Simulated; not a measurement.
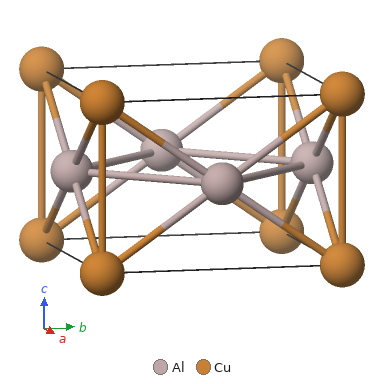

System: Al₂Cu, space group P4/mmm (No. 123). The picture shows the cell.

The given structure:
```
CELL_PARAMETERS angstrom
4.08417 0.00000 0.00000
0.00000 4.08417 0.00000
0.00000 0.00000 2.84639
ATOMIC_POSITIONS crystal
Al 0.50000 0.00000 0.50000
Al 0.00000 0.50000 0.50000
Cu 0.00000 0.00000 0.00000
```

Calculation: all atoms of one element of a crystal moved along a line, all else fixed, by plane-wave density functional theory with PAW datasets, free energies less that of the undisturbed cell, pressure positive in compression; scalar-relativistic. Level: PBEsol, no spin polarisation.

wave cutoff 420 eV; k mesh 12×12×16; occupations Gaussian; smearing width 0.15 eV; k shift (0, 0, 0) (mesh steps); start relaxed; moved element Cu; direction (−0.8204, 0, −0.5718) (Cartesian unit vector).

What does the calculation give for the energy change, force along the direction (sum over moved atoms) and pressure against displacement? The displacement takes the values −0.500, −0.250, 0.000, 0.375 Å.

The energy rises on both sides of the starting structure, which is therefore a minimum along this path. The energy change is 1.07 eV/cell at displacement −0.500 Å and 0.54 eV/cell at 0.375 Å; the lowest computed point is at displacement 0.000 Å (0.00 eV/cell). The force along the direction (sum over moved atoms) falls from 5.37 eV/Å at displacement −0.500 Å to −3.31 eV/Å at 0.375 Å, and changes sign near 0.00 Å. The pressure goes from 10.005 GPa at displacement −0.500 Å to 5.408 GPa at 0.375 Å, not monotonically, with a low of 0.050 GPa at 0.000 Å.

```csv
displacement (Å),energy change (eV/cell),force along the direction (sum over moved atoms) (eV/Å),pressure (GPa)
-0.500,1.07,5.37,10.005
-0.250,0.22,1.89,2.355
0.000,0.00,0.00,0.050
0.375,0.54,-3.31,5.408
```

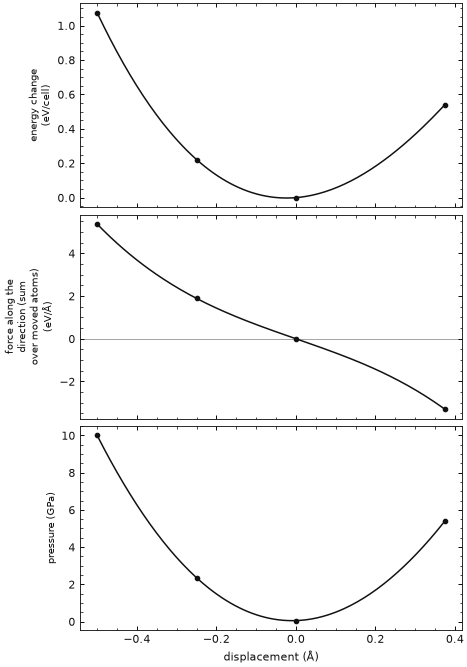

Time and hardware: 4 of the runs behind this (PBEsol single point; inputs of 3 atoms) took 14 to 74 s of wall time each, on one thread of Arm Neoverse V2. Launch command: `dft run input.yaml --threads 1 --pin off --max-ram 2560MiB --backend cpu --events-out ev --progress --plain --runs-dir out`. The hosts were shared with other jobs. The program was a development build.
